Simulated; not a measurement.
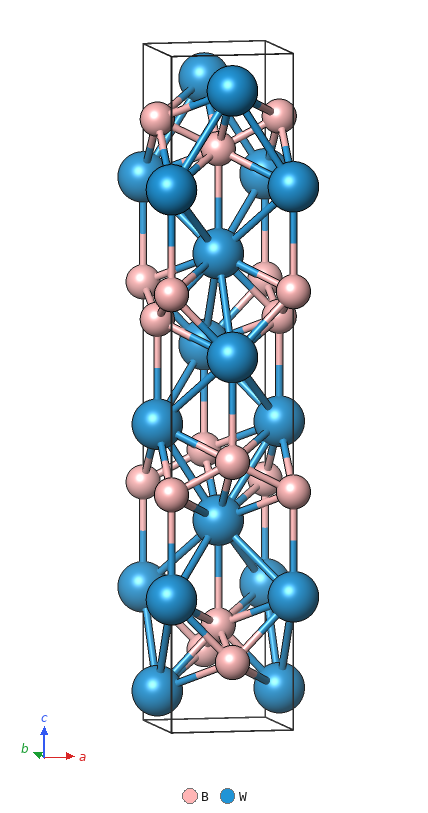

Shown here is a ball-and-stick view of the crystal, taken slightly off an axis. One conventional unit cell is framed, with atoms on its boundary repeated.

Cell parameters: a = 3.115 Å, b = 3.115 Å, c = 16.930 Å, α = 90.00°, β = 90.00°, γ = 90.00°.

The composition is BW.

**Identify the Bravais lattice.**

Body-centred tetragonal.

**Identify the space group.**

I4_1/amd (No. 141), with B on 8e and W on 8e.

**What surrounds each W atom?**

Seven B and six W (about 2.2 to 2.6 Å to B, 2.8 to 2.9 Å to W). Some metal-metal contacts may not be counted.

**Describe the connectivity.**

The bonds build a three-dimensional framework.

The cell started as a structure based on an entry of the Crystallography Open Database. Earlier steps of the study may have refined or changed the cell and positions. It was the input of a calculation with the program.

At this level of theory the cell isn't at rest (compressed, at 11 GPa and forces up to 2.0 eV/Å), so its distances can differ from those at equilibrium, the more so the softer the solid.

The PBE single point behind this (8 atoms in its input) took 2 s of wall time on 4 threads of AMD EPYC 7B13 (Zen 3), with a peak memory of 0.55 GiB. Command: `dft run input.yaml --threads 4 --pin off --max-ram 10240MiB --backend cpu --events-out ev --progress --plain --runs-dir out`. The host was shared with other jobs. The program was a development build.
